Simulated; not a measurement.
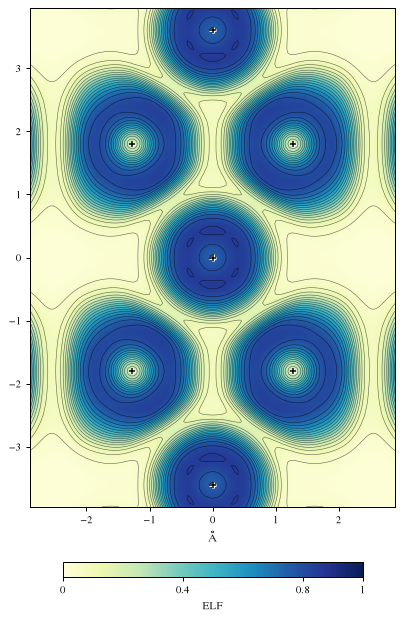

The electron localisation function on a plane through atoms (crosses mark nuclei in the plane).

These are results of DFT PBE, scalar-relativistic, plane waves, PAW, not measurements.

Candidates:
A. HfO2, a = 5.10 Å, b = 5.10 Å, c = 5.10 Å, α = 90.00°, β = 90.00°, γ = 90.00°. Space group Fm-3m.
B. SiO2, a = 7.45 Å, b = 7.45 Å, c = 8.69 Å, α = 90.00°, β = 90.00°, γ = 95.34°. Space group P3₂21; a cell that goes back to a database of computed crystals (as listed there, or changed since), not necessarily the ambient phase.

> Which candidate gave the map?

Candidate A: HfO2 on the (101) plane of the conventional cell, which holds Hf and O. Hf–O (2.21 Å): the ELF peaks at about 0.85 in the valence shell of O, 0.6 Å from its nucleus, and drops to about 0.15 between the two atoms (no localised pair shows between them).

Wall time of the runs: PBE cell relaxation (3 atoms), 1.2 s on 4 threads of AMD EPYC 9R45 (Zen 5); PBE single point (36 atoms), 4 s on 4 threads of Intel Xeon 6975P-C (Granite Rapids). Each time covers all that its run computed. The hosts were shared with other jobs. The program was a development build.
